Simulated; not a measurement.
# SrMg₂Sb₂: an internal coordinate against the cell

Aim: map the energy of SrMg2Sb2 (P-3m1, No. 164; 5 atoms in the cell) over two coordinates, and find its wells, ridges and stiffness.

Computed with an electronic-structure code (DFT PBE, scalar-relativistic, plane waves, PAW, unless a step's input says otherwise).

16 further runs of the same task are left out: 16 set aside as unsound or not needed.

## (1) The structure to begin with

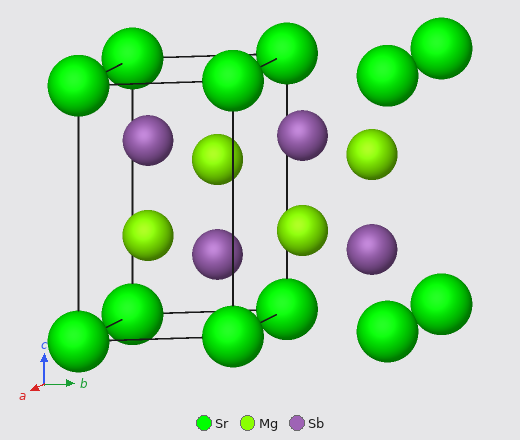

The starting structure, seen slightly off an axis (strontium green, magnesium green, antimony purple). 1×2×1 cells are drawn. Atoms on the faces are drawn again on the opposite ones.

As a file:

```
CELL_PARAMETERS angstrom
4.74669 0.00000 0.00000
-2.37334 4.11075 0.00000
0.00000 0.00000 7.87854
ATOMIC_POSITIONS crystal
Sr 0.00000 0.00000 0.00000
Mg 0.33333 0.66667 0.62752
Mg 0.66667 0.33333 0.37248
Sb 0.33333 0.66667 0.25626
Sb 0.66667 0.33333 0.74374
```

This cell was relaxed beforehand with the same method: volume 30.75 Å³/atom, gap on the mesh 1.04 eV.

## (2) Setting up the map

Atoms count from 1 in the order of the input.

The energy is mapped over a free internal coordinate and the cell.

The axes are (1) shift of Sb4 along [0 0 1], its symmetry partners moved as symmetry demands (measured in the relaxed cell): 7 values from −0.250 Å; (2) volume per atom at fixed shape: 7 values from 26.44 to 35.05 Å³.

Nothing else is relaxed (all other coordinates fixed). Energies count from the relaxed crystal. Points are written as (first, second).

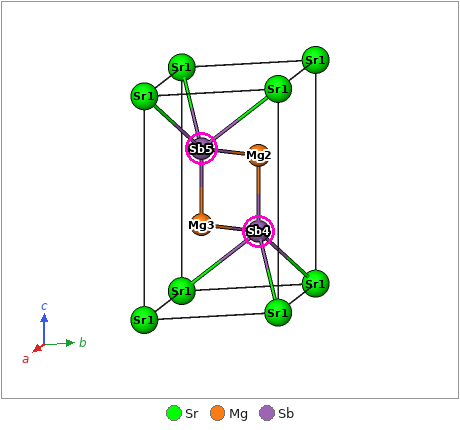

The geometry at (0.250 Å, 29.31 Å³). Rings mark the moved atoms.

Of the runs on the grid, 8 are shown in the steps below; the others differ only in the two coordinates.

## (3) The run at (0.250 Å, 29.31 Å³)

File input.yaml:

```yaml
crystal:
  lattice:
    - [4.6716630976, 0.0, 0.0]
    - [-2.3358315488, 4.0457789204, 0.0]
    - [0.0, 0.0, 7.7540210728]
  atoms:
    - { symbol: Sr, position: [0.0, 0.0, 0.0] }
    - { symbol: Mg, position: [0.3333333333, 0.6666666667, 0.6275168591] }
    - { symbol: Mg, position: [0.6666666667, 0.3333333333, 0.3724831409] }
    - { symbol: Sb, position: [0.3333333333, 0.6666666667, 0.2879957777] }
    - { symbol: Sb, position: [0.6666666667, 0.3333333333, 0.7120042223] }
basis:
  ecutwfc: 520.0
kpoints:
  mp_grid: { grid: [9, 9, 4] }
hamiltonian:
  xc: pbe
scf:
  occupations: { method: gaussian, width: 0.05 }
output:
  forces: true
  stress: true
  eigenvalues: true
```

Launch:

```bash
$ dft run input.yaml --threads 1 --pin off --max-ram 2048MiB --backend cpu --events-out ev --progress --plain --runs-dir out
```

Standard output, shortened:

```text
Warning: RAYON_NUM_THREADS=1 ignored (pool sized by the plan → 1); use --threads N
[...]
Pseudopotentials: kind: paw
Pseudopotential: Sr, paw, valence charge 10, recommended cutoff 420 eV (normal), Sr.paw
Pseudopotential: Mg, paw, valence charge 10, recommended cutoff 420 eV (normal), Mg.paw
Pseudopotential: Sb, paw, valence charge 15, recommended cutoff 420 eV (normal), Sb.paw
Functional definition: PBE
[...]
Crystal: 5 atoms, lattice volume = 146.555 Å³
Basis set: ecut = 520 eV, 3971 PW (Γ), exchange–correlation on 72×72×120 points (8 copies of the dense FFT grid, shifted against one another)
Bands: 36, of which v1, the nominal top of the filled ones, is band 30 counted from 1 (29 counted from 0)
Symmetry: 12 space group operations
Space group: P-3m1 (ITA 164), of the structure as read, at distance tolerance 5.3e-5 Å
k-points: 43 of 324
[...]
SCF iter   1: F=—  HF=-20364.068513 eV  |F-HF|=—  |Δ(HF+E_count)|=         —  Δρ=1.50e-3  dr2=5.92e-3  ethr=1.77e-3  ⟨swp⟩=9.1  Hψ=7935  notcnv=0
[...]
SCF iter   7: F=-20364.066726 eV  HF=-20364.066726 eV  |F-HF|=3.56e-9  |Δ(HF+E_count)|=   2.93e-7  Δρ=4.81e-6  dr2=8.06e-8  ethr=1.67e-10  ⟨swp⟩=9.6  Hψ=8536  notcnv=0
[...]
SCF converged after 7 iterations
Free energy (F): -20364.066726 eV
[...]
E sigma→0 (E₀):  -20364.066726 eV
Fermi energy:    7.597141 eV
[...]
--- Forces (eV/Å), atoms counted from 1 ---
  atom   1  Sr    -0.00000000     0.00000000     0.00000000
  atom   2  Mg     0.00000000    -0.00000000     0.74606329
  atom   3  Mg    -0.00000000     0.00000000    -0.74606329
  atom   4  Sb    -0.00000000    -0.00000000    -2.15236054
  atom   5  Sb     0.00000000     0.00000000     2.15236054
[...]
--- Stress (GPa, compression-positive) ---
        2.934446       0.000000       0.000000
        0.000000       2.934446       0.000000
        0.000000       0.000000       6.845468
  P = ⅓ Tr σ = 4.2381 GPa (42.381 kbar)
--- Band table (eV; the first three rows and the last of 43) ---
[...]
```

It took 7.3 s on 1 thread of Intel Xeon 6975P-C (Granite Rapids), shared host; peak memory 0.61 GiB.

That is 114 meV/atom from the zero.

## (4) The run at (0.083 Å, 29.31 Å³)

input.yaml, as its differences from that of step 3:

```diff
@@ -9,4 +9,4 @@
     - { symbol: Mg, position: [0.6666666667, 0.3333333333, 0.3724831409] }
-    - { symbol: Sb, position: [0.3333333333, 0.6666666667, 0.2879957777] }
-    - { symbol: Sb, position: [0.6666666667, 0.3333333333, 0.7120042223] }
+    - { symbol: Sb, position: [0.3333333333, 0.6666666667, 0.2668370441] }
+    - { symbol: Sb, position: [0.6666666667, 0.3333333333, 0.7331629559] }
 basis:
```

Launch:

```bash
$ dft run input.yaml --threads 1 --pin off --max-ram 2048MiB --backend cpu --events-out ev --progress --plain --runs-dir out
```

Standard output, shortened:

```text
Warning: RAYON_NUM_THREADS=1 ignored (pool sized by the plan → 1); use --threads N
[...]
Pseudopotentials: kind: paw
Pseudopotential: Sr, paw, valence charge 10, recommended cutoff 420 eV (normal), Sr.paw
Pseudopotential: Mg, paw, valence charge 10, recommended cutoff 420 eV (normal), Mg.paw
Pseudopotential: Sb, paw, valence charge 15, recommended cutoff 420 eV (normal), Sb.paw
Functional definition: PBE
[...]
Crystal: 5 atoms, lattice volume = 146.555 Å³
Basis set: ecut = 520 eV, 3971 PW (Γ), exchange–correlation on 72×72×120 points (8 copies of the dense FFT grid, shifted against one another)
Bands: 36, of which v1, the nominal top of the filled ones, is band 30 counted from 1 (29 counted from 0)
Symmetry: 12 space group operations
Space group: P-3m1 (ITA 164), of the structure as read, at distance tolerance 5.3e-5 Å
k-points: 43 of 324
[...]
SCF iter   1: F=—  HF=-20364.528764 eV  |F-HF|=—  |Δ(HF+E_count)|=         —  Δρ=1.67e-3  dr2=7.41e-3  ethr=1.77e-3  ⟨swp⟩=9.5  Hψ=7973  notcnv=0
[...]
SCF iter   8: F=-20364.527124 eV  HF=-20364.527124 eV  |F-HF|=1.21e-9  |Δ(HF+E_count)|=   4.33e-8  Δρ=2.24e-6  dr2=1.05e-8  ethr=1.67e-10  ⟨swp⟩=8.5  Hψ=6649  notcnv=0
[...]
SCF converged after 8 iterations
Free energy (F): -20364.527124 eV
[...]
E sigma→0 (E₀):  -20364.527124 eV
Fermi energy:    7.644892 eV
[...]
--- Forces (eV/Å), atoms counted from 1 ---
  atom   1  Sr    -0.00000000     0.00000000     0.00000000
  atom   2  Mg    -0.00000000    -0.00000000     0.14882939
  atom   3  Mg    -0.00000000     0.00000000    -0.14882939
  atom   4  Sb    -0.00000000    -0.00000000    -0.71242636
  atom   5  Sb     0.00000000     0.00000000     0.71242636
[...]
--- Stress (GPa, compression-positive) ---
        2.266279      -0.000000       0.000000
        0.000000       2.266279      -0.000000
        0.000000      -0.000000       3.268631
  P = ⅓ Tr σ = 2.6004 GPa (26.004 kbar)
--- Band table (eV; the first three rows and the last of 43) ---
[...]
```

Wall time 7.4 s (1 thread of Intel Xeon 6975P-C (Granite Rapids), shared host); peak memory 0.61 GiB.

Energy on the map's scale: 22 meV/atom.

## (5) The run at (0.250 Å, 35.05 Å³)

File input.yaml:

```yaml
crystal:
  lattice:
    - [4.9585798494, 0.0, 0.0]
    - [-2.4792899247, 4.2942561163, 0.0]
    - [0.0, 0.0, 8.2302451698]
  atoms:
    - { symbol: Sr, position: [0.0, 0.0, 0.0] }
    - { symbol: Mg, position: [0.3333333333, 0.6666666667, 0.6275168591] }
    - { symbol: Mg, position: [0.6666666667, 0.3333333333, 0.3724831409] }
    - { symbol: Sb, position: [0.3333333333, 0.6666666667, 0.2879957777] }
    - { symbol: Sb, position: [0.6666666667, 0.3333333333, 0.7120042223] }
basis:
  ecutwfc: 520.0
kpoints:
  mp_grid: { grid: [9, 9, 4] }
hamiltonian:
  xc: pbe
scf:
  occupations: { method: gaussian, width: 0.05 }
output:
  forces: true
  stress: true
  eigenvalues: true
  write_density: true
  write_potential: true
  elf: true
  volumetric_format: npy
```

Launch:

```bash
$ dft run input.yaml --threads 1 --pin off --max-ram 2048MiB --backend cpu --events-out ev --progress --plain --runs-dir out
```

Standard output, shortened:

```text
[...]
SCF converged after 8 iterations
Free energy (F): -20364.120318 eV
[...]
E sigma→0 (E₀):  -20364.120318 eV
Fermi energy:    5.954741 eV
[...]
--- Forces (eV/Å), atoms counted from 1 ---
  atom   1  Sr     0.00000000    -0.00000000     0.00000000
  atom   2  Mg     0.00000000    -0.00000000     0.29386668
  atom   3  Mg    -0.00000000     0.00000000    -0.29386668
  atom   4  Sb    -0.00000000    -0.00000000    -1.16905898
  atom   5  Sb     0.00000000     0.00000000     1.16905898
[...]
--- Stress (GPa, compression-positive) ---
       -3.326831       0.000000      -0.000000
        0.000000      -3.326831      -0.000000
       -0.000000       0.000000      -1.167763
  P = ⅓ Tr σ = -2.6071 GPa (-26.071 kbar)
--- Band table (eV; the first three rows and the last of 43) ---
[...]
```

It took 11 s on 1 thread of Intel Xeon 6975P-C (Granite Rapids), shared host; peak memory 0.65 GiB.

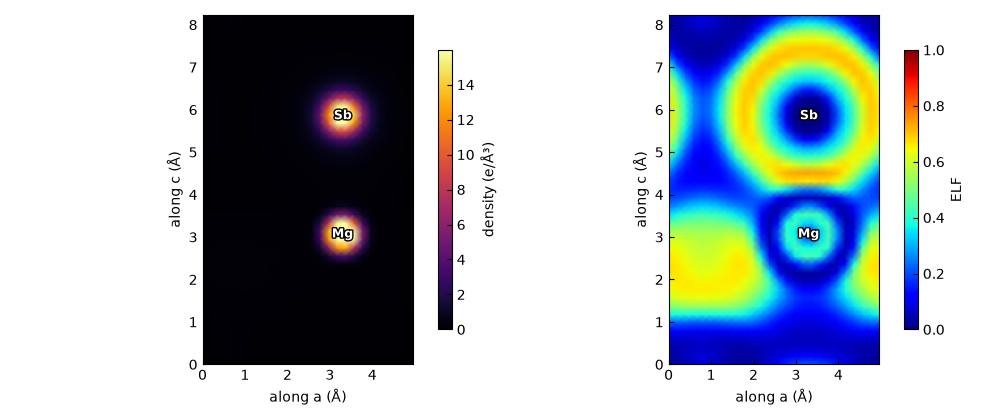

Density (left) and ELF (right) in a lattice plane of the grid's cell (edges 4.96 and 8.23 Å, at 0.333 of the third edge), which holds Mg and Sb. Only atoms in the plane are labelled; the density scale stops at 15.98 e/Å³. Both are smooth fields of the valence electrons: close to the nuclei they are not physical.

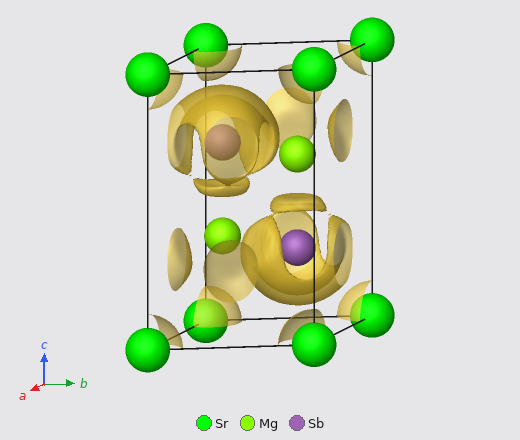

Surface of ELF = 0.68, drawn in one cell.

Outside the cores ELF peaks at 0.77 on the Mg–Sb line, 1.4 Å from Mg; 0.74 on the Sb–Mg line, 1.4 Å from Sb; 0.71 beside Sb, off the lines to its neighbours, 1.5 Å from Sb.

That is 104 meV/atom from the zero.

## (6) The run at (0.000 Å, 35.05 Å³)

input.yaml, as its differences from that of step 5:

```diff
@@ -9,4 +9,4 @@
     - { symbol: Mg, position: [0.6666666667, 0.3333333333, 0.3724831409] }
-    - { symbol: Sb, position: [0.3333333333, 0.6666666667, 0.2879957777] }
-    - { symbol: Sb, position: [0.6666666667, 0.3333333333, 0.7120042223] }
+    - { symbol: Sb, position: [0.3333333333, 0.6666666667, 0.2562640237] }
+    - { symbol: Sb, position: [0.6666666667, 0.3333333333, 0.7437359763] }
 basis:
@@ -23,5 +23 @@
   eigenvalues: true
-  write_density: true
-  write_potential: true
-  elf: true
-  volumetric_format: npy
```

Launch:

```bash
$ dft run input.yaml --threads 1 --pin off --max-ram 2048MiB --backend cpu --events-out ev --progress --plain --runs-dir out
```

Standard output, shortened:

```text
Warning: RAYON_NUM_THREADS=1 ignored (pool sized by the plan → 1); use --threads N
[...]
Pseudopotentials: kind: paw
Pseudopotential: Sr, paw, valence charge 10, recommended cutoff 420 eV (normal), Sr.paw
Pseudopotential: Mg, paw, valence charge 10, recommended cutoff 420 eV (normal), Mg.paw
Pseudopotential: Sb, paw, valence charge 15, recommended cutoff 420 eV (normal), Sb.paw
Functional definition: PBE
[...]
Crystal: 5 atoms, lattice volume = 175.250 Å³
Basis set: ecut = 520 eV, 4669 PW (Γ), exchange–correlation on 80×80×128 points (8 copies of the dense FFT grid, shifted against one another)
Bands: 36, of which v1, the nominal top of the filled ones, is band 30 counted from 1 (29 counted from 0)
Symmetry: 12 space group operations
Space group: P-3m1 (ITA 164), of the structure as read, at distance tolerance 5.6e-5 Å
k-points: 43 of 324
[...]
SCF iter   1: F=—  HF=-20364.344840 eV  |F-HF|=—  |Δ(HF+E_count)|=         —  Δρ=1.35e-3  dr2=7.76e-3  ethr=1.77e-3  ⟨swp⟩=10.0  Hψ=8148  notcnv=0
[...]
SCF iter   7: F=-20364.344060 eV  HF=-20364.344060 eV  |F-HF|=1.31e-8  |Δ(HF+E_count)|=   2.22e-7  Δρ=3.35e-6  dr2=2.23e-8  ethr=1.67e-10  ⟨swp⟩=11.3  Hψ=8090  notcnv=0
[...]
SCF converged after 7 iterations
Free energy (F): -20364.344060 eV
[...]
E sigma→0 (E₀):  -20364.344060 eV
Fermi energy:    5.953104 eV
[...]
--- Forces (eV/Å), atoms counted from 1 ---
  atom   1  Sr    -0.00000000     0.00000000     0.00000000
  atom   2  Mg     0.00000000    -0.00000000    -0.03140979
  atom   3  Mg     0.00000000     0.00000000     0.03140979
  atom   4  Sb     0.00000000    -0.00000000     0.23028691
  atom   5  Sb    -0.00000000     0.00000000    -0.23028691
[...]
--- Stress (GPa, compression-positive) ---
       -3.942612      -0.000000      -0.000000
        0.000000      -3.942612       0.000000
       -0.000000       0.000000      -3.875262
  P = ⅓ Tr σ = -3.9202 GPa (-39.202 kbar)
--- Band table (eV; the first three rows and the last of 43) ---
[...]
```

Wall time 7.9 s (1 thread of Intel Xeon 6975P-C (Granite Rapids), shared host); peak memory 0.66 GiB.

On the map this point reads 59 meV/atom.

(Part 1 of 2 ends here.)
